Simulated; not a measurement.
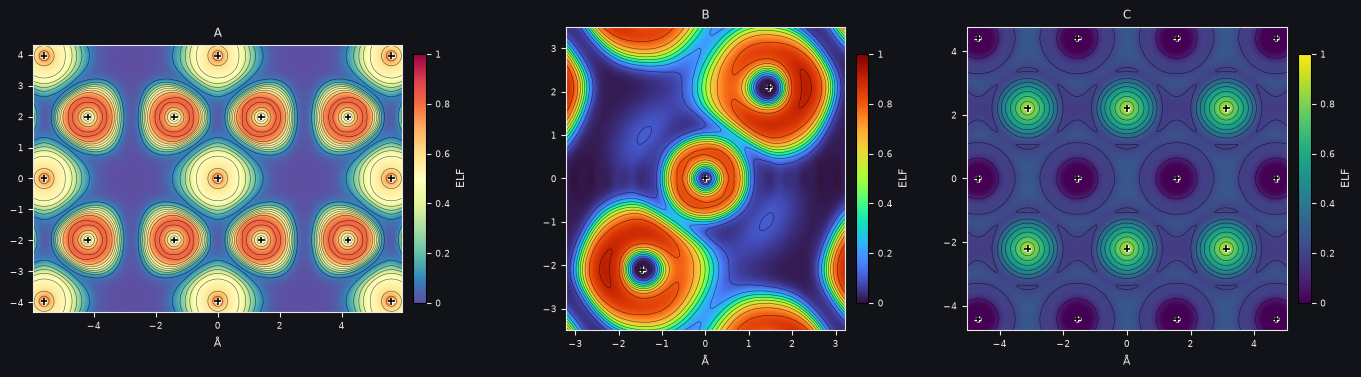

The ELF of 3 systems, each on a plane through atoms (crosses mark nuclei in the plane).

Computed with an electronic-structure code, DFT PBE+D3(BJ), scalar-relativistic, plane waves, PAW.

System 1: ZrS2, the (110) plane of the conventional cell. Space group P-3m1; a cell that goes back to a database of computed crystals (as listed there, or changed since), not necessarily the ambient phase.

```cif
data_structure
_symmetry_space_group_name_H-M 'P 1'
_symmetry_Int_Tables_number 1
_cell_length_a 3.6351
_cell_length_b 3.6351
_cell_length_c 5.7204
_cell_angle_alpha 90.000
_cell_angle_beta 90.000
_cell_angle_gamma 120.000
_cell_volume 65.46
loop_
_atom_site_label
_atom_site_type_symbol
_atom_site_fract_x
_atom_site_fract_y
_atom_site_fract_z
_atom_site_occupancy
Zr1 Zr 0.00000 0.00000 0.00000 1
S1 S 0.66667 0.33333 0.74473 1
S2 S 0.33333 0.66667 0.25527 1
```

System 2: HgF2, the (011) plane of the conventional cell. Space group Fm-3m.

```
CELL_PARAMETERS angstrom
5.60764 0.00000 0.00000
0.00000 5.60764 0.00000
0.00000 0.00000 5.60764
ATOMIC_POSITIONS crystal
Hg 0.00000 0.00000 0.00000
Hg 0.50000 0.50000 0.00000
Hg 0.50000 0.00000 0.50000
Hg 0.00000 0.50000 0.50000
F 0.25000 0.25000 0.25000
F 0.75000 0.75000 0.25000
F 0.75000 0.25000 0.75000
F 0.25000 0.75000 0.75000
F 0.75000 0.25000 0.25000
F 0.25000 0.75000 0.25000
F 0.25000 0.25000 0.75000
F 0.75000 0.75000 0.75000
```

System 3: ZnAg, the (011̄) plane of the conventional cell. Space group Pm-3m; computed without spin polarisation.

Question: Match each panel to its system.

Answer: Panel A is system 2, HgF2: the plane holds Hg and F. Hg–F (2.43 Å): the ELF is about 0.10 at the midpoint: no localised pair shows between them. Panel B is system 1, ZrS2: the plane holds Zr and S. Zr–S (2.56 Å): the ELF peaks at about 0.85 in the valence shell of S, 0.8 Å from its nucleus, and is about 0.40 at the midpoint. Panel C is system 3, ZnAg: the plane holds Zn and Ag. Zn–Ag (2.71 Å): the ELF is about 0.20 at the midpoint; no localised pair shows between them.

Time and hardware: 3 timed runs behind this (PBE+D3(BJ) cell relaxation; inputs of 2 to 3 atoms) needed 4.6 to 22 s of wall time each, on one thread of Intel Xeon 6975P-C (Granite Rapids), where recorded. Launch command: `dft run input.yaml --threads 1 --pin off --max-ram 2560MiB --backend cpu --events-out ev --progress --plain --runs-dir out`. Some hosts were shared, and the program was a development build.
